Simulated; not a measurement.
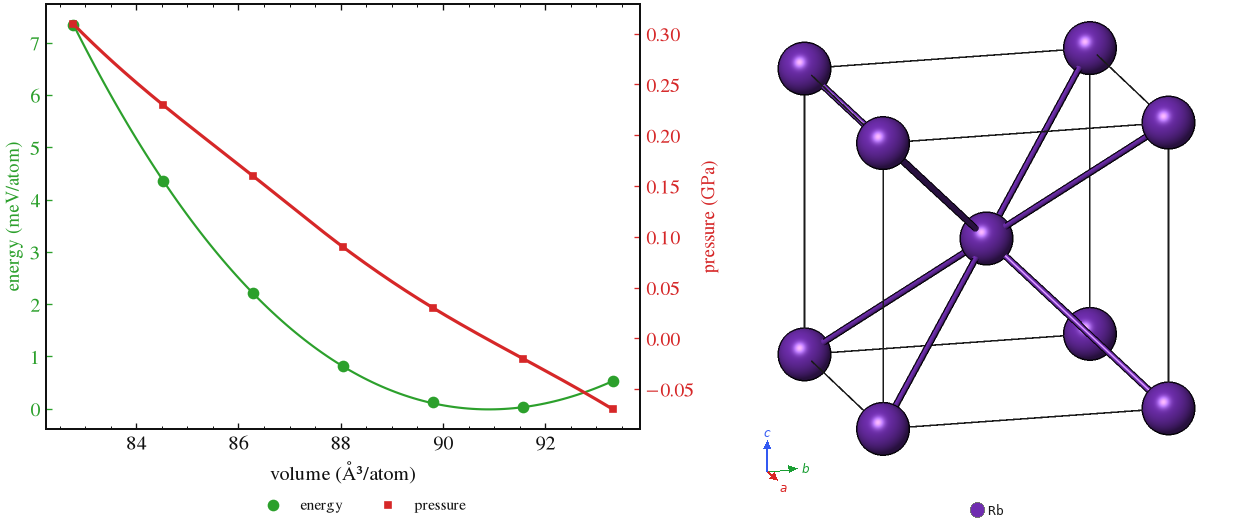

Plotted: energy and pressure against volume for Rb, space group Im-3m (No. 229). The conventional cell is drawn beside the plot.

Cell as given: a = 4.854 Å, b = 4.854 Å, c = 4.854 Å, α = 109.47°, β = 109.47°, γ = 109.47°; 1 atom.

Computed with an electronic-structure code: plane-wave DFT, no spin polarisation; energies at scaled volumes of the given cell, shape and fractions fixed, counted from the fit's minimum, third-order Birch-Murnaghan fit. Level: PBE.

k mesh 7×7×7; occupations Fermi–Dirac; smearing width 0.05 eV; potentials built-in PAW; wave cutoff 420 eV; density cutoff 1680 eV.

Q: How stiff is the solid, and where is its volume at rest?

A: A third-order Birch–Murnaghan fit gives V0 = 90.90 Å³/atom, B0 = 2.8 GPa and B′ = 3.8.

Q: Read off the course of the pressure.

A: It falls from 0.31 GPa at volume 82.76 Å³/atom to −0.07 GPa at 93.33 Å³/atom, and changes sign near 90.9 Å³/atom.

Run time: the PBE equation of state behind this took 6 s of wall time on 2 threads of Arm Neoverse V1. The host was shared with other jobs. The program was a development build.
